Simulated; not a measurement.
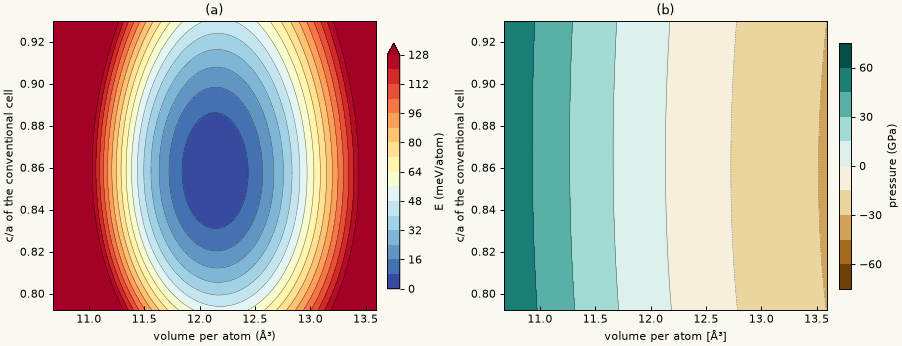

BW₂ (I4/mcm, No. 140; 6 atoms in the cell). The energy is mapped over volume and the cell's shape. The first coordinate is: volume per atom; the second: c/a of the conventional cell. Nothing is relaxed (fractional coordinates fixed). The grid has 11 × 11 points. Points are written as (first, second). All energies are given in meV/atom relative to the lowest grid point. All numbers below come from DFT PBEsol, scalar-relativistic, plane waves, PAW. Settings: cutoff 520 eV, k-mesh 12×12×12, gaussian smearing 0.15 eV, no spin polarisation.

Panel (a) is the energy and panel (b) the computed pressure on the same grid.

The picture shows filled contours, one colour for all values above the top of the scale. Between grid points the surface is interpolated.

Question: How does the pressure vary over the map, and what is it at the lowest grid point?

Answer: It runs from −31 GPa at (13.590 Å³, 0.858) to 60 GPa at (10.677 Å³, 0.792). At the lowest grid point, (12.134 Å³, 0.858), it is 0 GPa. The pressure is minus the slope of the energy with volume, so it vanishes at the true minimum, which need not be a grid point.

```
c/a of the conventional cell ↓, volume per atom →  10.677  10.969  11.260  11.551  11.842  12.134  12.425  12.716  13.007  13.298  13.590
                                            0.930      59      44      31      20      10       1      −7     −14     −20     −25     −30
                                            0.915      58      44      31      20      10       1      −7     −14     −20     −26     −30
                                            0.900      58      43      31      19       9       0      −7     −14     −21     −26     −31
                                            0.886      58      43      30      19       9       0      −8     −15     −21     −26     −31
                                            0.872      58      43      30      19       9       0      −8     −15     −21     −26     −31
                                            0.858      58      43      30      19       9       0      −8     −15     −21     −26     −31
                                            0.845      58      43      31      19       9       0      −8     −15     −21     −26     −31
                                            0.831      58      44      31      19       9       0      −8     −15     −21     −26     −31
                                            0.818      59      44      31      20      10       1      −7     −14     −20     −26     −31
                                            0.805      59      45      32      20      10       1      −7     −14     −20     −26     −30
                                            0.792      60      45      32      21      11       2      −6     −13     −20     −25     −30
```

Cost: the run behind this (6 atoms in its input) needed 13 min on 4 threads of Arm Neoverse V2. The command was `dft run input.yaml --threads 4 --pin off --max-ram 8192MiB --backend cpu --events-out ev --progress --plain --runs-dir out`. The host was shared, so the time is rough. The program was a development build.
